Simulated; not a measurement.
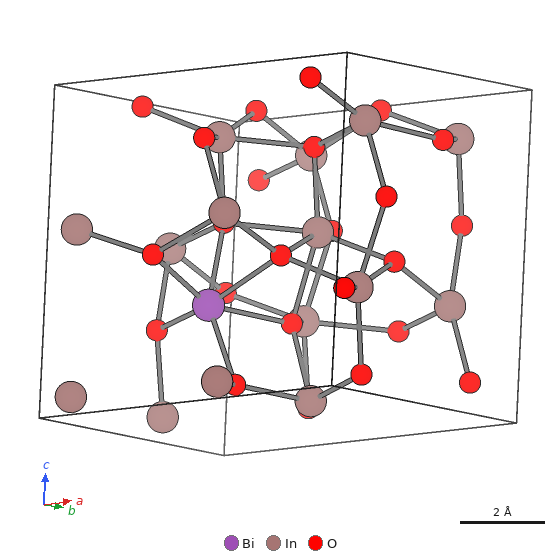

Crystal structure, ball-and-stick style, seen from a general direction. Lines trace the edges of the supercell. The host is In$_{2}$O$_{3}$, in a cell of 40 sites, and the cell is neutral.

### Name the defect and give its surroundings.

Bismuth on an indium site (a substitutional impurity). It is bonded to six O at about 2.3 to 2.4 Å.

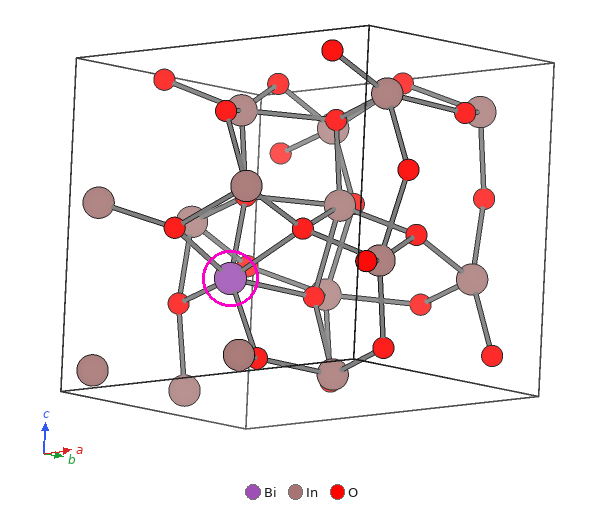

The same cell with a ring at the defect's site.

The atoms were relaxed in the host's cell with DFT PBE, scalar-relativistic, plane waves, PAW.

The PBE relaxation behind this (40 atoms in its input) took 75 s on 4 threads of Intel Xeon Platinum 8488C (Sapphire Rapids), with a peak memory of 2.4 GiB. The machine was shared, and the program was a development build.
